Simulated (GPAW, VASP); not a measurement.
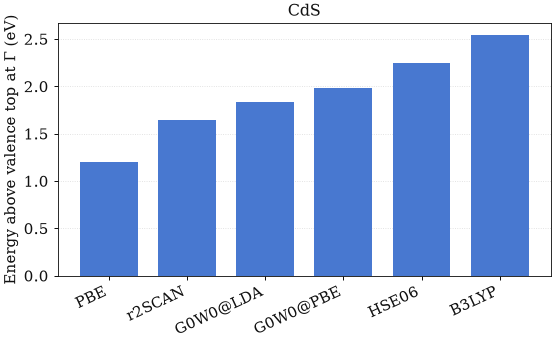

Lowest conduction level at Γ, counted from the valence-band top at Γ, by several methods on one cell of wurtzite CdS, space group P6_3mc, 4 atoms in the cell; a = 4.150 Å, c = 6.737 Å (hexagonal axes). All runs are without spin-orbit coupling and carry no moments.

Q: How do the methods rank at Γ?

A: From low to high: PBE 1.20, r2SCAN 1.65, G0W0@LDA 1.83, G0W0@PBE 1.98, HSE06 2.25, B3LYP 2.54 eV.

```
  method  program  Γ (eV)
     PBE     VASP    1.20
  r2SCAN     VASP    1.65
G0W0@LDA     GPAW    1.83
G0W0@PBE     GPAW    1.98
   HSE06     VASP    2.25
   B3LYP     VASP    2.54
```

Settings. PBE: VASP PAW PBE potentials, release 64 (Cd, S), 13×13×7 k mesh, 800 eV cutoff, Gaussian smearing of 0.01 eV (VASP 6.6.1). r2SCAN: VASP PAW PBE potentials, release 64 (Cd, S), 7×7×4 k mesh, 520 eV cutoff, Fermi-Dirac smearing of 0.05 eV (VASP). G0W0@LDA: LDA, the program's PAW data sets (release 1.2.1) made for this functional, 4×4×2 k mesh, 450 eV cutoff, Fermi-Dirac smearing of 0.001 eV (GPAW 26.7.0), G0W0 with response cutoff 80 eV, frequency model plasmon pole and response bands 163, extrapolated in the response cutoff. G0W0@PBE: PBE, GPAW PAW data sets (gpaw-data 1.2.1), 4×4×2 k mesh, 450 eV cutoff, Fermi-Dirac smearing of 0.001 eV (GPAW 26.7.0), G0W0 with response cutoff 80 eV, frequency model plasmon pole and response bands 163, extrapolated in the response cutoff. HSE06: VASP PAW PBE potentials, release 64 (Cd, S), 4×4×2 k mesh, 520 eV cutoff, Fermi-Dirac smearing of 0.05 eV (VASP). B3LYP: VASP PAW PBE potentials, release 64 (Cd, S), 4×4×2 k mesh, 520 eV cutoff, Fermi-Dirac smearing of 0.05 eV (VASP 6.6.1).

These are six of the 28 methods that were run on this cell. The runs come from different programs and meshes, which adds differences of its own. r2SCAN, HSE06 and B3LYP: the PAW data sets were made with another functional. LDA, GGA and most meta-GGA functionals understate gaps. G0W0@LDA and G0W0@PBE: the k mesh is coarse, so the values aren't converged. G0W0@LDA and G0W0@PBE: the quasiparticle gap is taken among the few k points that were corrected. G0W0@LDA and G0W0@PBE: the long-wavelength limit can be off by several per cent where d states take part. HSE06 and B3LYP: the k mesh is coarse, so the values aren't converged, least of all with exact exchange.

Wall times: GPAW (2 runs), 3.3 to 4.5 min each on one thread. Between them, the runs used one thread of various Intel Xeon processors. Each time covers all that its run computed. The hosts were shared, so the times are rough.
